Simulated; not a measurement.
# What a change does: single-point calculation on CsI

System: CsI (Fm-3m, 2 atoms in the cell).
Method of run A: DFT, LDA, PAW with the program's default frozen-core files, fully relativistic files with spin-orbit coupling; levels and slopes on a fine mesh.

The structure derives from a Materials Project entry. Text and figures count atoms from 1; the logs count them from 0 in places.

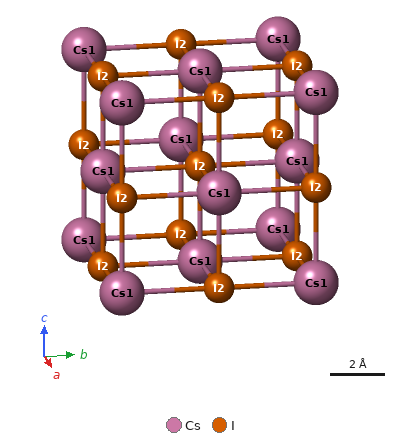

Fig. 1: The structure (ball-and-stick view of the cell 4 times as large as that of the calculation, set on its symmetry axes, seen slightly off an axis; atoms are numbered from 1 in the order of the input). An atom can appear more than once, as a periodic image.

The input, run A:
```yaml
crystal:
  lattice:
    - [0.0, 3.73005450255, 3.73005450255]
    - [3.73005450255, 0.0, 3.73005450255]
    - [3.73005450255, 3.73005450255, 0.0]
  atoms:
    - { symbol: Cs, position: [0.0, 0.0, 0.0] }
    - { symbol: I, position: [0.5, 0.5, 0.5] }
kpoints:
  mp_grid: { grid: [6, 6, 6] }
scf:
  occupations: { method: fixed }
hamiltonian:
  xc: lda
  pseudopotentials: { kind: paw_fr }
magnetization:
  noncollinear: true
  spin_orbit: true
output:
  forces: true
  stress: true
  eigenvalues: true
  eigenstates:
    nscf_kmesh: { grid: [8, 8, 8] }
    de_dk: true
    e_range: [-9, 13.82847480698]
checkpoint:
  write: ck
  write_wavefunctions: false
```

Command:
```bash
dft run input.yaml --threads 1 --pin off --max-ram 3072MiB --backend cpu --events-out ev --progress --plain --runs-dir out
```

Hardware: 1 thread of Arm Neoverse V2, 24 GiB of memory available, shared host.

Output, shortened to warnings, some set-up lines, iterations and results (run A):
```
Basis set: ecut = 420 eV, 2085 PW (Γ)
Symmetry: 48 space group operations + 48 with time reversal
k-points: 16 of 216
Initial density: superposition of atomic densities (chi_scale 0.1, normalization cell, long waves kept (reshape's long-wave potential 0.00 eV rms))
[...]
SCF iter   1: F=—  HF=-12872.060867 eV  |F-HF|=—  |Δ(HF+E_count)|=         —  Δρ=3.31e-2  dr2=2.92e0  dr2_m=0.00e0 (ungated)  ethr=3.10e-3  |M|=0.00e0 ∫|m|=0.00e0 μB  …
SCF iter   2: F=—  HF=-12870.979014 eV  |F-HF|=—  |Δ(HF+E_count)|=    1.08e0  Δρ=1.21e-2  dr2=3.29e-1  dr2_m=0.00e0 (ungated)  ethr=3.10e-3  |M|=0.00e0 ∫|m|=0.00e0 μB  …
SCF iter   3: F=—  HF=-12870.848587 eV  |F-HF|=—  |Δ(HF+E_count)|=   1.30e-1  Δρ=3.77e-3  dr2=2.01e-2  dr2_m=0.00e0 (ungated)  ethr=1.26e-3  |M|=0.00e0 ∫|m|=0.00e0 μB  …
SCF iter   4: F=—  HF=-12870.846989 eV  |F-HF|=—  |Δ(HF+E_count)|=   1.60e-3  Δρ=8.42e-4  dr2=8.31e-4  dr2_m=0.00e0 (ungated)  ethr=7.72e-5  |M|=0.00e0 ∫|m|=0.00e0 μB  …
SCF iter   5: F=—  HF=-12870.847324 eV  |F-HF|=—  |Δ(HF+E_count)|=   3.35e-4  Δρ=2.98e-4  dr2=4.24e-5  dr2_m=0.00e0 (ungated)  ethr=3.19e-6  |M|=0.00e0 ∫|m|=0.00e0 μB  …
SCF iter   6: F=—  HF=-12870.847303 eV  |F-HF|=—  |Δ(HF+E_count)|=   2.07e-5  Δρ=6.31e-5  dr2=1.70e-6  dr2_m=0.00e0 (ungated)  ethr=1.63e-7  |M|=0.00e0 ∫|m|=0.00e0 μB  …
SCF iter   7: F=—  HF=-12870.847288 eV  |F-HF|=—  |Δ(HF+E_count)|=   1.50e-5  Δρ=5.52e-6  dr2=5.54e-8  dr2_m=0.00e0 (ungated)  ethr=6.55e-9  |M|=0.00e0 ∫|m|=0.00e0 μB  …
SCF iter   8: F=—  HF=-12870.847288 eV  |F-HF|=—  |Δ(HF+E_count)|=   2.08e-8  Δρ=1.88e-6  dr2=3.88e-9  dr2_m=0.00e0 (ungated)  ethr=2.13e-10  |M|=0.00e0 ∫|m|=0.00e0 μB  …
SCF iter   9: F=—  HF=-12870.847288 eV  |F-HF|=—  |Δ(HF+E_count)|=   2.14e-9  Δρ=1.73e-7  dr2=5.23e-11  dr2_m=0.00e0 (ungated)  ethr=1.49e-11  |M|=0.00e0 ∫|m|=0.00e0 μB  …
SCF iter  10: F=-12870.847288 eV  HF=-12870.847288 eV  |F-HF|=9.09e-12  |Δ(HF+E_count)|=  1.09e-11  Δρ=4.99e-8  dr2=2.14e-12  dr2_m=0.00e0 (ungated)  ethr=1.00e-12  …
SCF 1 converged in 10 iterations: F = -12870.847288 eV  dr2 = 2.14e-12
NSCF: frozen V_eff on 29 k-points
SCF converged after 10 iterations
Magnetization: |M| = 0.0000 μB,  M = (+0.0000, +0.0000, +0.0000) μB
Absolute magnetization: 0.0000 μB (∫|m|)
  site 0: m = (+0.0000, +0.0000, +0.0000) μB, |m| = 0.0000 μB  (R = 1.54 Å)
  site 1: m = (+0.0000, +0.0000, +0.0000) μB, |m| = 0.0000 μB  (R = 1.54 Å)
Free energy (F): -12870.847288 eV
Harris-Foulkes:  -12870.847288 eV  (|F-HF|=9.09e-12)
Internal energy: -12870.847288 eV  (E = F + TS)
E sigma→0 (E₀):  -12870.847288 eV
Fermi energy:    2.866764 eV
--- Per-component energies (eV) ---
  E_band       = -461.688985
  E_kinetic    = 333.931071
  E_local      = -2603.503807  (includes V_loc(G=0)·N_el)
  E_nonlocal   = -51.831533
  E_hartree    = 1280.479232
  E_xc         = -300.970348
  E_vxc        = -256.342940  (∫ρ·V_xc dr)
  E_paw        = -9570.977180  (= ΣΔE_a)
  E_vpaw       = -444.900196  (= ΣTr[D̂ρ^β])
  E_aug_tail   = 0.000048  (compensation charges beyond the density's cutoff)
  E_ewald      = -1959.034678
  E_core_change = 1.059907  (= ΣΔE_core)
  E_smearing   = -0.000000  (= −TS)
  E_closure    = -0.000000  (closes the sum)
  Σ components = -12870.847288   (vs F -12870.847288, Δ=0.00e0)
--- Forces (eV/Å), atoms counted from 1 ---
  atom   1  Cs    -0.00000000     0.00000000    -0.00000000
  atom   2  I      0.00000000    -0.00000000    -0.00000000
  max |Σ_I F_I| component: 8.47e-29 eV/Å
--- Stress (GPa, compression-positive) ---
       -0.018695      -0.000000      -0.000000
        0.000000      -0.018695       0.000000
        0.000000      -0.000000      -0.018695
  P = ⅓ Tr σ = -0.0187 GPa (-0.187 kbar)
--- Fermi surface from the table of eigenstates not read: on its mesh, or on one of the eight of every second point, the electrons fill whole bands (an insulator's do; a metal wants a denser output.eigenstates.nscf_kmesh) ---
```

Run B used a changed input.

The two runs side by side:

| quantity | run A | run B |
| --- | --- | --- |
| outcome | converged | converged |
| free energy per atom (eV) | −6435.4236 | −6435.4236 |
| gap on the mesh (eV) | 3.50 | 3.72 |
| net moment of the cell (μB) | 0.00 | 0.00 |
| absolute moment of the cell (μB) | 0.00 | 0.00 |
| pressure (GPa) | −0.02 | −0.02 |
| largest force (eV/Å) | 0.000 | 0.000 |
| irreducible k-points | 16 | 28 |
| plane waves at Γ | 2085 | 2085 |
| wall time (shared host) | 34 s | 68 s |

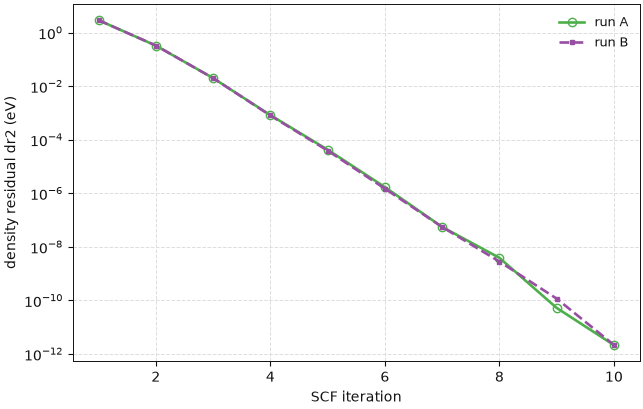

Fig. 2: Convergence of the two runs: density residual dr2 against the SCF iteration. Run A takes 10 iterations in all, and run B takes 10.

What was changed in the input?

The change (lines with − go, lines with + come):
```diff
-  mp_grid: { grid: [6, 6, 6] }
+  mp_grid: { grid: [6, 6, 6], shift: [0.5, 0.5, 0.5] }
```

The energy doesn't change within 0.01 meV per atom. The gap on the mesh goes from 3.50 to 3.72 eV. The irreducible k-points go from 16 to 28. On the same kind of shared host run B took about 2 times as long.

Output, shortened to warnings, some set-up lines, iterations and results (run B):
```
Warning: crystal.symmetry: narrowed to the stabiliser of the k-point mesh — unitary ops 48 → 12, anti-unitary 48 → 12; excluded 72 operations that carry a point of the 6×6×6 mesh (shift [0.5, 0.5, 0.5]) off the mesh (the run samples exactly the mesh kpoints.mp_grid names, as under crystal.symmetry.detect: false, and its converged state has the mesh's symmetry, not the crystal's; ε∞, the Born …
Basis set: ecut = 420 eV, 2085 PW (Γ)
Symmetry: 12 space group operations + 12 with time reversal
k-points: 28 of 216
Initial density: superposition of atomic densities (chi_scale 0.1, normalization cell, long waves kept (reshape's long-wave potential 0.00 eV rms))
[...]
SCF iter   1: F=—  HF=-12872.060912 eV  |F-HF|=—  |Δ(HF+E_count)|=         —  Δρ=3.31e-2  dr2=2.92e0  dr2_m=0.00e0 (ungated)  ethr=3.10e-3  |M|=0.00e0 ∫|m|=0.00e0 μB  …
SCF iter   2: F=—  HF=-12870.979109 eV  |F-HF|=—  |Δ(HF+E_count)|=    1.08e0  Δρ=1.21e-2  dr2=3.30e-1  dr2_m=0.00e0 (ungated)  ethr=3.10e-3  |M|=0.00e0 ∫|m|=0.00e0 μB  …
SCF iter   3: F=—  HF=-12870.848547 eV  |F-HF|=—  |Δ(HF+E_count)|=   1.31e-1  Δρ=3.76e-3  dr2=2.00e-2  dr2_m=0.00e0 (ungated)  ethr=1.27e-3  |M|=0.00e0 ∫|m|=0.00e0 μB  …
SCF iter   4: F=—  HF=-12870.846987 eV  |F-HF|=—  |Δ(HF+E_count)|=   1.56e-3  Δρ=8.33e-4  dr2=8.05e-4  dr2_m=0.00e0 (ungated)  ethr=7.70e-5  |M|=0.00e0 ∫|m|=0.00e0 μB  …
SCF iter   5: F=—  HF=-12870.847334 eV  |F-HF|=—  |Δ(HF+E_count)|=   3.47e-4  Δρ=2.90e-4  dr2=3.94e-5  dr2_m=0.00e0 (ungated)  ethr=3.10e-6  |M|=0.00e0 ∫|m|=0.00e0 μB  …
SCF iter   6: F=—  HF=-12870.847315 eV  |F-HF|=—  |Δ(HF+E_count)|=   1.89e-5  Δρ=5.81e-5  dr2=1.49e-6  dr2_m=0.00e0 (ungated)  ethr=1.51e-7  |M|=0.00e0 ∫|m|=0.00e0 μB  …
SCF iter   7: F=—  HF=-12870.847297 eV  |F-HF|=—  |Δ(HF+E_count)|=   1.81e-5  Δρ=5.77e-6  dr2=5.51e-8  dr2_m=0.00e0 (ungated)  ethr=5.73e-9  |M|=0.00e0 ∫|m|=0.00e0 μB  …
SCF iter   8: F=—  HF=-12870.847297 eV  |F-HF|=—  |Δ(HF+E_count)|=   1.88e-8  Δρ=1.62e-6  dr2=2.82e-9  dr2_m=0.00e0 (ungated)  ethr=2.12e-10  |M|=0.00e0 ∫|m|=0.00e0 μB  …
SCF iter   9: F=—  HF=-12870.847297 eV  |F-HF|=—  |Δ(HF+E_count)|=   1.62e-9  Δρ=2.31e-7  dr2=1.16e-10  dr2_m=0.00e0 (ungated)  ethr=1.09e-11  |M|=0.00e0 ∫|m|=0.00e0 μB  …
SCF iter  10: F=-12870.847297 eV  HF=-12870.847297 eV  |F-HF|=0.00e0  |Δ(HF+E_count)|=  3.82e-11  Δρ=7.30e-8  dr2=2.17e-12  dr2_m=0.00e0 (ungated)  ethr=1.00e-12  |M|=0.00e0 …
SCF 1 converged in 10 iterations: F = -12870.847297 eV  dr2 = 2.17e-12
NSCF: frozen V_eff on 65 k-points
SCF converged after 10 iterations
Magnetization: |M| = 0.0000 μB,  M = (+0.0000, +0.0000, +0.0000) μB
Absolute magnetization: 0.0000 μB (∫|m|)
  site 0: m = (+0.0000, +0.0000, +0.0000) μB, |m| = 0.0000 μB  (R = 1.54 Å)
  site 1: m = (+0.0000, +0.0000, +0.0000) μB, |m| = 0.0000 μB  (R = 1.54 Å)
Free energy (F): -12870.847297 eV
Harris-Foulkes:  -12870.847297 eV  (|F-HF|=0.00e0)
Internal energy: -12870.847297 eV  (E = F + TS)
E sigma→0 (E₀):  -12870.847297 eV
Fermi energy:    2.825311 eV
--- Per-component energies (eV) ---
  E_band       = -461.689375
  E_kinetic    = 333.931002
  E_local      = -2603.503302  (includes V_loc(G=0)·N_el)
  E_nonlocal   = -51.831600
  E_hartree    = 1280.478771
  E_xc         = -300.970325
  E_vxc        = -256.342906  (∫ρ·V_xc dr)
  E_paw        = -9570.977121  (= ΣΔE_a)
  E_vpaw       = -444.900106  (= ΣTr[D̂ρ^β])
  E_aug_tail   = 0.000048  (compensation charges beyond the density's cutoff)
  E_ewald      = -1959.034678
  E_core_change = 1.059907  (= ΣΔE_core)
  E_smearing   = -0.000000  (= −TS)
  E_closure    = 0.000000  (closes the sum)
  Σ components = -12870.847297   (vs F -12870.847297, Δ=0.00e0)
--- Forces (eV/Å), atoms counted from 1 ---
  atom   1  Cs    -0.00000000     0.00000000     0.00000000
  atom   2  I      0.00000000     0.00000000     0.00000000
  max |Σ_I F_I| component: 5.75e-29 eV/Å
--- Stress (GPa, compression-positive) ---
       -0.018768      -0.000030      -0.000030
       -0.000030      -0.018768      -0.000030
       -0.000030      -0.000030      -0.018768
  P = ⅓ Tr σ = -0.0188 GPa (-0.188 kbar)
--- Fermi surface from the table of eigenstates not read: on its mesh, or on one of the eight of every second point, the electrons fill whole bands (an insulator's do; a metal wants a denser output.eigenstates.nscf_kmesh) ---
```

For run B: Warnings: the k-point mesh lowers the symmetry that the run can use.
